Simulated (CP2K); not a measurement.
# NbP (I4_1md) in CP2K: settings compared, part 2 of 2

CP2K 2026.2. The steps go on from the part before.

## Step 4: Band structure, r2SCAN

nbp_bands.inp

```
&GLOBAL
  PROJECT nbp_bands
  RUN_TYPE ENERGY_FORCE
  PRINT_LEVEL LOW
&END GLOBAL
&FORCE_EVAL
  METHOD QS
  STRESS_TENSOR ANALYTICAL
  &DFT
    BASIS_SET_FILE_NAME BASIS_MOLOPT_UZH
    POTENTIAL_FILE_NAME POTENTIAL_UZH
    &MGRID
      CUTOFF 675
      REL_CUTOFF 60
      NGRIDS 5
    &END MGRID
    &QS
      METHOD GPW
      EPS_DEFAULT 1.0E-9
    &END QS
    &KPOINTS
      SCHEME MONKHORST-PACK 8 8 8
      GAMMA_CENTERED T
      SYMMETRY T
      SYMMETRY_BACKEND SPGLIB
    &END KPOINTS
    &SCF
      SCF_GUESS ATOMIC
      EPS_SCF 1.0E-6
      MAX_SCF 100
      ADDED_MOS 20
      CHOLESKY OFF
      EPS_EIGVAL 1.0E-7
      &DIAGONALIZATION ON
        ALGORITHM STANDARD
      &END DIAGONALIZATION
      &MIXING ON
        METHOD BROYDEN_MIXING
        ALPHA 0.4
        BETA 1.5
        NBUFFER 8
      &END MIXING
      &SMEAR ON
        METHOD FERMI_DIRAC
        ELECTRONIC_TEMPERATURE 116.05
      &END SMEAR
    &END SCF
    &XC
      &XC_FUNCTIONAL
        &MGGA_X_R2SCAN
        &END MGGA_X_R2SCAN
        &MGGA_C_R2SCAN
        &END MGGA_C_R2SCAN
      &END XC_FUNCTIONAL
    &END XC
    &PRINT
      &KPOINTS ON
      &END KPOINTS
      &MULLIKEN ON
      &END MULLIKEN
      &MO ON
        ENERGIES T
        OCCUPATION_NUMBERS T
        &EACH
          QS_SCF 0
        &END EACH
        ADD_LAST NUMERIC
      &END MO
      &BAND_STRUCTURE
        FILE_NAME bands.bs
        ADDED_MOS 2
        &KPOINT_SET
          UNITS B_VECTOR
          NPOINTS 8
          SPECIAL_POINT GAMMA 0.00000000 0.00000000 0.00000000
          SPECIAL_POINT X -0.50000000 -0.50000000 0.00000000
          SPECIAL_POINT Y -0.45742843 -0.54257157 0.04257157
          SPECIAL_POINT S 0.00000000 -0.54257157 0.27128579
          SPECIAL_POINT GAMMA 0.00000000 0.00000000 0.00000000
          SPECIAL_POINT Z 0.00000000 0.00000000 -0.50000000
          SPECIAL_POINT S1 0.00000000 -0.45742843 -0.27128579
          SPECIAL_POINT N 0.00000000 -0.50000000 0.00000000
          SPECIAL_POINT P -0.50000000 -0.50000000 -0.25000000
          SPECIAL_POINT Y1 -0.45742843 -0.45742843 -0.50000000
          SPECIAL_POINT Z 0.00000000 0.00000000 -0.50000000
        &END KPOINT_SET
        &KPOINT_SET
          UNITS B_VECTOR
          NPOINTS 8
          SPECIAL_POINT X -0.50000000 -0.50000000 0.00000000
          SPECIAL_POINT P -0.50000000 -0.50000000 -0.25000000
        &END KPOINT_SET
      &END BAND_STRUCTURE
    &END PRINT
  &END DFT
  &SUBSYS
    &CELL
      A 3.3498465088 0.0000000000 0.0000000000
      B 0.0000000000 3.3498465088 0.0000000000
      C 1.6749232544 -1.6749232544 5.7401081759
      PERIODIC XYZ
    &END CELL
    &COORD
      SCALED
      Nb  0.2498808000 0.2501192000 0.5002384000
      Nb  0.4998808000 0.5001192000 0.0002384000
      P   0.8327477700 0.6672522300 0.3345044600
      P   0.0827477700 0.9172522300 0.8345044600
    &END COORD
    &KIND Nb
      BASIS_SET DZVP-MOLOPT-SCAN-GTH-q13
      POTENTIAL GTH-SCAN-q13
    &END KIND
    &KIND P
      BASIS_SET DZVP-MOLOPT-SCAN-GTH-q5
      POTENTIAL GTH-SCAN-q5
    &END KIND
    &PRINT
      &ATOMIC_COORDINATES ON
      &END ATOMIC_COORDINATES
      &CELL ON
      &END CELL
    &END PRINT
  &END SUBSYS
  &PRINT
    &FORCES ON
    &END FORCES
    &STRESS_TENSOR ON
    &END STRESS_TENSOR
  &END PRINT
&END FORCE_EVAL
```

Potentials or basis: POTENTIAL_UZH Nb GTH-SCAN-q13, P GTH-SCAN-q5; DZVP-MOLOPT-SCAN-GTH basis.

On the command line:

```console
OMP_NUM_THREADS=1 mpirun -n 4 cp2k.psmp -i nbp_bands.inp -o nbp_bands.out
```

It took 2.5 min on 4 MPI ranks of AMD EPYC 7R43 (Zen 3), shared host.

Results (log left out):

```yaml
Free_energy: -3444.5266 eV
Pressure: -0.1 GPa
Largest_force: 0.014 eV/Å
Band_gap_on_the_k_mesh: none (metal or under the smearing width)
Mulliken_charges: Nb -0.15; P +0.15 e
```

Forces in eV/Å, atoms in the order of the input:
```
Nb   0.000 -0.001 -0.014
Nb  -0.001  0.001 -0.014
P    0.000  0.000  0.013
P    0.000  0.000  0.013
```

Stress tensor (GPa, compression positive):
```
-0.42  0.00  0.00
 0.00 -0.42  0.00
 0.00  0.00  0.48
```

Levels at the corners of the path, in eV from the Fermi level:
```
point  band 16  band 17  band 18  band 19  band 20  band 21
    Γ    -1.82    -1.49    -1.49     0.86     1.68     2.88
    X    -3.07    -0.44    -0.44     3.10     3.10     3.23
    Y    -3.04    -0.48    -0.48     2.90     2.90     3.31
    S    -2.35    -1.53    -0.15     0.08     1.72     2.53
    Γ    -1.82    -1.49    -1.49     0.86     1.68     2.88
    Z    -2.79    -0.65    -0.65     1.24     1.24     2.45
   S1    -2.35    -1.53    -0.15     0.08     1.72     2.53
    N    -2.01    -1.59    -0.19     0.08     1.39     2.63
    P    -3.12    -0.42    -0.42     3.11     3.11     3.20
   Y1    -3.04    -0.48    -0.48     2.90     2.90     3.31
    Z    -2.79    -0.65    -0.65     1.24     1.24     2.45
    X    -3.07    -0.44    -0.44     3.10     3.10     3.23
    P    -3.12    -0.42    -0.42     3.11     3.11     3.20
```

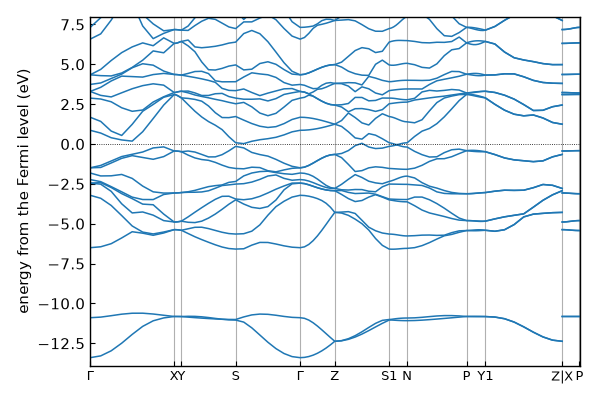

Bands along the path. Deeper bands lie below the picture.

Caveat: Mulliken charges move with the basis; the basis of atomic orbitals isn't converged, which shifts pressures, moduli and gaps.

## Step 5: The runs side by side

| level | potentials or basis | smearing | EPS_DEFAULT | NGRIDS | points a segment of the path (NPOINTS) | bands added on the path | CUTOFF of the grids | gap on the mesh (eV) | pressure (GPa) | largest force (eV/Å) |
| --- | --- | --- | --- | --- | --- | --- | --- | --- | --- | --- |
| PBEsol | POTENTIAL_UZH Nb GTH-PBE-q13, P GTH-PBE-q5; DZVP-MOLOPT-PBE-GTH basis | fermi-dirac 0.1 eV | 1.0E-10 | 4 | 8 | 6 | 450 Ry | none | -3.8 | 0.02 |
| LDA | GTH_POTENTIALS Nb GTH-PADE-q13, P GTH-PADE-q5; DZVP-MOLOPT-PBE-GTH basis | fermi-dirac 0.05 eV | 1.0E-10 | 4 | 6 | 6 | 450 Ry | none | -9.5 | 0.02 |
| r2SCAN | POTENTIAL_UZH Nb GTH-SCAN-q13, P GTH-SCAN-q5; DZVP-MOLOPT-SCAN-GTH basis | fermi-dirac 0.01 eV | 1.0E-9 | 5 | 8 | 2 | 675 Ry | none | -0.1 | 0.01 |

Alike in all rows: task band structure; no spin polarisation; cell as given; k mesh 8 × 8 × 8.

Caveats: the basis of atomic orbitals isn't converged, which shifts pressures, moduli and gaps; the potentials were made for another functional, which shifts forces and pressure (some runs).

Total energies depend on the potentials used, so only differences within one code and one set of settings carry meaning.
